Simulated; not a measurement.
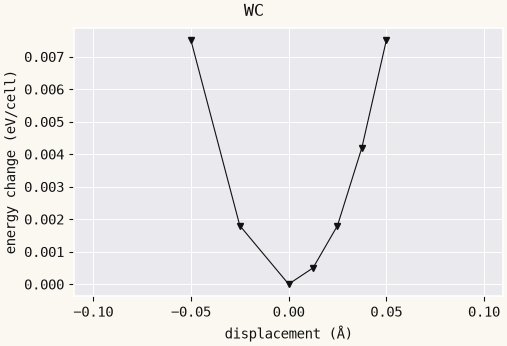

Plotted: energy change against displacement for WC, space group Fm-3m (No. 225).

Starting cell:
```yaml
crystal:
  lattice:
    - [0.00000, 2.19268, 2.19268]
    - [2.19268, 0.00000, 2.19268]
    - [2.19268, 2.19268, 0.00000]
  atoms:
    - { symbol: W, position: [0.00000, 0.00000, 0.00000] }
    - { symbol: C, position: [0.50000, 0.50000, 0.50000] }
```

Method: all atoms of one element of a crystal moved along a line, all else fixed, by plane-wave density functional theory with PAW datasets, free energies less that of the undisturbed cell; scalar-relativistic. Level: PBEsol, no spin polarisation.

wave cutoff 420 eV; k mesh 18×18×18; occupations Gaussian; smearing width 0.15 eV; k shift (0, 0, 0) (mesh steps); start as given; moved element W; direction (0, 0, −1) (Cartesian unit vector).

The points at displacement −0.075, −0.025, 0.05 and 0.1 follow from computed ones by symmetry.

The points at displacement −0.1000 Å, −0.0750 Å, 0.0625 Å, 0.0750 Å, 0.0875 Å and 0.1000 Å are left out of the plot. What values does the calculation give there?

```json
{"displacement (Å)": "-0.1000", "energy change (eV/cell)": "0.0319"}
{"displacement (Å)": "-0.0750", "energy change (eV/cell)": "0.0174"}
{"displacement (Å)": "0.0625", "energy change (eV/cell)": "0.0119"}
{"displacement (Å)": "0.0750", "energy change (eV/cell)": "0.0174"}
{"displacement (Å)": "0.0875", "energy change (eV/cell)": "0.0241"}
{"displacement (Å)": "0.1000", "energy change (eV/cell)": "0.0319"}
```

Note: reference crystal is not relaxed.

Run times: 9 of the runs behind this (PBEsol single point; inputs of 2 atoms) took 3.1 to 8.4 s of wall time each (median 8.1 s), on one thread of Intel Xeon Platinum 8488C (Sapphire Rapids), where recorded. Launch command of the longest: `dft run input.yaml --threads 1 --pin off --max-ram 1228MiB --backend cpu --events-out ev --progress --plain --runs-dir out`. Some hosts were shared, and the program was a development build.
